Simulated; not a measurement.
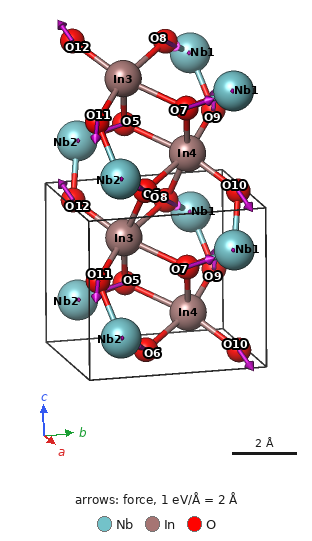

Starting geometry of a crystal of NbInO4 (built on the database structure type) with the computed forces as purple arrows. A ball-and-stick model of the cell of the calculation, repeated 1 × 1 × 2 with one cell outlined, seen slightly off an axis.

Level of theory: DFT, PBE, plane waves, PAW. (plane-wave cutoff 420 eV; k-point mesh 6 × 4 × 4; occupations fermi dirac; smearing width 0.02 eV; no spin polarisation; cell and atoms relaxed; force threshold 0.005 eV/Å)

> What follows when this structure is relaxed?

It isn't relaxed: the largest force vector, on O atoms, is 0.61 eV/Å. The final displacements follow the starting forces only in part (cosine between the two patterns 0.81). The largest moves relative to the cell, 0.032 Å, are those of O5, O6, O7 and O8. O5 goes along [−1 −2 −1]. By element the largest moves are O 0.032 Å, Nb 0.018 Å. In stays in place. The volume changes by +1.4 %, with a 4.879 → 4.896 Å (+0.4 %), b 5.830 → 5.875 Å (+0.8 %), c 5.185 → 5.200 Å (+0.3 %), β 90.9° → 91.0°. Among the contacts that change: In3–O7 2.242 → 2.278 Å, In3–O11 2.119 → 2.142 Å, In3–O5 2.161 → 2.179 Å, Nb1–O7 1.906 → 1.895 Å. The space group stays P2/c (No. 13). Over 6 accepted moves (8 points after the start) the energy falls by 54.6 meV per cell of the calculation. Largest force component: 0.44 eV/Å at the start, 0.0035 eV/Å at the end. The pressure goes from 0.97 to 0.00 GPa. At 2 points the geometry stayed and the basis and grid were re-selected for the new cell (energy shift of 9.7 meV per cell of the calculation at most each time).

The PBE relaxation behind this (12 atoms in its input) took 7.5 s of wall time on one NVIDIA H100 GPU, with 2 threads of AMD EPYC 7R13 (Zen 3). The host was shared with other jobs. The program was a development build.
